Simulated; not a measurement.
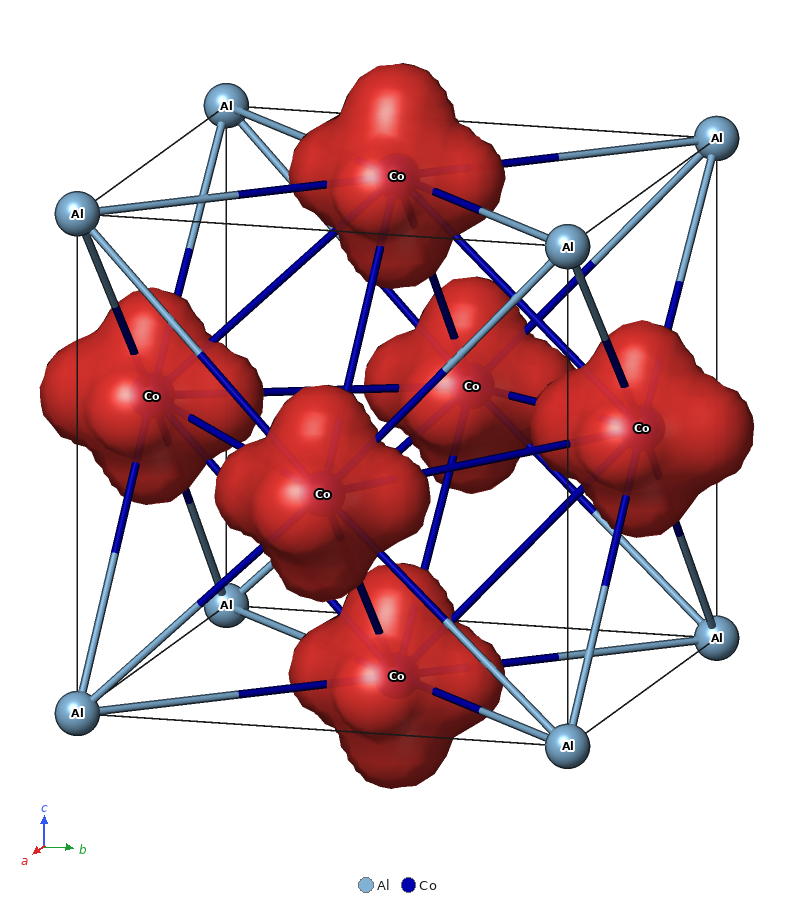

*AlCo3. Isosurfaces of the spin density (up minus down) at +0.3 (red) and −0.3 e/Å³ (blue), seen slightly off an axis. Sticks mark near contacts.*

Space group P-4m2; a cell that goes back to a database of computed crystals (as listed there, or changed since), not necessarily the ambient phase; not relaxed (largest force 1.1 eV/Å); spin-polarised.

Computed with DFT r2SCAN, scalar-relativistic, plane waves, PAW.

In a PAW calculation such maps are meaningful between the atoms, not at the nuclei.

### Where is the spin, and how is it ordered?

The largest spin moments sit on Co: +1.6 μB (×3) in one cell of 4 atoms, with smaller moments on other sites: Al (up to −0.06 μB): parallel moments (a ferromagnetic arrangement) in this solution. The cell of the calculation (4 atoms) carries 4.6 μB of net spin moment. Only one sign reaches the isovalue.

Time and hardware: the r2SCAN single point behind this (4 atoms in its input) took 3.1 min (wall time) on 2 threads of Intel Xeon Platinum 8488C (Sapphire Rapids), with a peak memory of 1.2 GiB. The host was shared, so the time is rough. The program was a development build.
